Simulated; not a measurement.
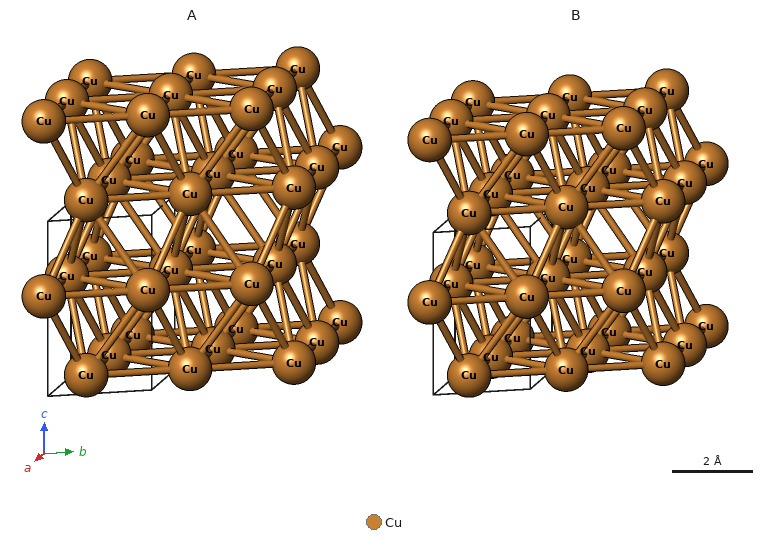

Two geometries of crystalline Cu (a generated structure, set up in P6_3/mmc) (coarse preliminary run), drawn at one scale. One is the start of a relaxation, the other its converged end. Style: ball-and-stick. Shown: the cell of the calculation, repeated 3 × 3 × 2 with one cell outlined, slightly off an axis.

Level of theory: DFT PBE, scalar-relativistic, plane waves, PAW. Settings: plane-wave cutoff 420 eV; k-point mesh 12 × 12 × 4; occupations gaussian; smearing width 0.1 eV; no spin polarisation; cell and atoms relaxed; force threshold 0.05 eV/Å; at most 60 steps.

Q: Which one is relaxed?

A: Structure B is the relaxed one. Case: Ag → Cu on all its sites, cell and atoms relaxed. After 4 accepted moves (5 points after the start) the energy has fallen by 185 meV per atom. All forces vanish by symmetry, so only the cell relaxes. The pressure goes from −17.02 to 0.05 GPa. At 1 point the geometry stayed and the basis and grid were re-selected for the new cell (energy shift of 2.3 meV per atom at most each time). The atoms keep their places relative to the cell (all moves are under 0.005 Å). Cell: a = b 2.754 → 2.572 Å (−6.6 %), c 4.502 → 4.178 Å (−7.2 %). Volume −19.1 %. Among the contacts that change: Cu–Cu 2.756 → 2.563 Å. The space group stays P6_3/mmc (No. 194).

Run time: a run of the PBE cell relaxation behind this (2 atoms in its input) needed 12 s of wall time on one thread of Arm Neoverse N1. Command: `dft run input.yaml --threads 1 --pin off --max-ram 1331MiB --backend cpu --events-out ev --progress --plain --runs-dir out`. The host was shared, so the time is rough. The program was a development build.
